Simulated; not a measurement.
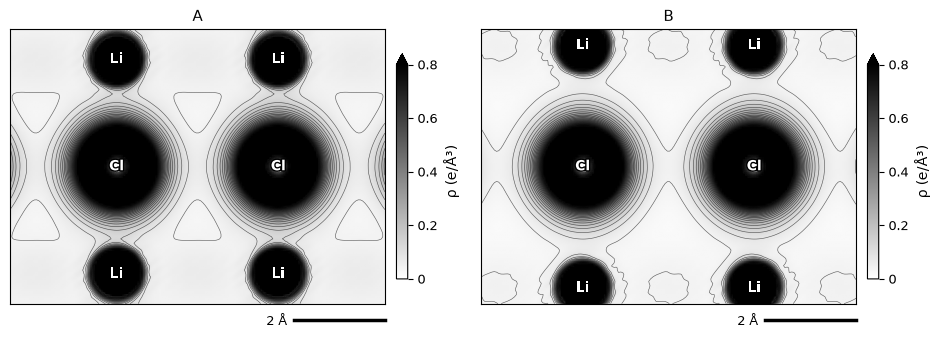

LiCl. The valence pseudo-density of two cells that differ in size and shape, on the (011̄) plane of each (indices in the axes of the calculation cell), at one length scale and on one colour scale; one has 15.0 and the other 19.0 Å³ an atom.

These are results of DFT PBE, scalar-relativistic, plane waves, PAW, not measurements.

Which panel shows the smaller cell, and what does the compression change?

Answer. Panel A is the smaller cell, by 21 % in volume. From the larger cell to the smaller, the shortest Li–Cl contact goes from 2.67 to 2.36 Å, and the density at its midpoint from 0.18 to 0.32 e/Å³, the ELF there from 0.70 to 0.80; the pressure goes from −2.7 to 6 GPa; the Kohn–Sham gap goes from 5.7 eV to 6.8 eV.

Of two timed runs behind this (PBE single point; inputs of 2 atoms), the shorter took 1 s of wall time and the longer 1.2 s, on one thread (processor not recorded). The program was a development build.
